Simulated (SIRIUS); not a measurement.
System: ZrC.

```xyz
4
Lattice="3.3915 0.0000 0.0000 -1.6957 2.9371 0.0000 0.0000 0.0000 5.2901" Properties=species:S:1:pos:R:3 pbc="T T T"
Zr    1.6564    0.9874    3.9452
Zr    0.0430    2.0016    1.3404
C     1.6740    2.9119    2.6505
C    -1.6738    2.9102    5.2772
```

Space group P1; a cell that goes back to a database of computed crystals (as listed there, or changed since), not necessarily the ambient phase; not relaxed (largest force 1.3 eV/Å).

Computed with SIRIUS, Kohn-Sham DFT of a periodic cell, PBEsol, all-electron FP-LAPW.

What will maps of the electron density show?

Zr–C (2.43 Å): ρ at the midpoint is about 0.38 e/Å³.

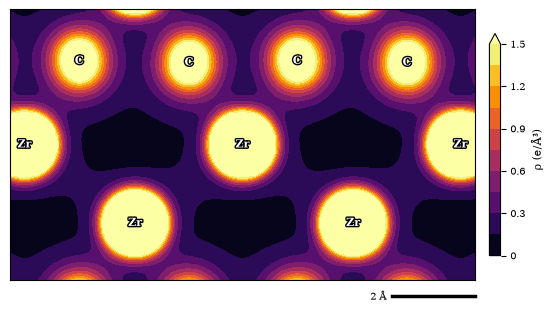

Computed electron density on the (110) plane of the conventional cell. 

The calculation treats all electrons.

Timing: the PBEsol single point behind this (4 atoms in its input) took 10 min of wall time on one thread of AMD EPYC 9R45 (Zen 5). The host was shared, so the time is rough.
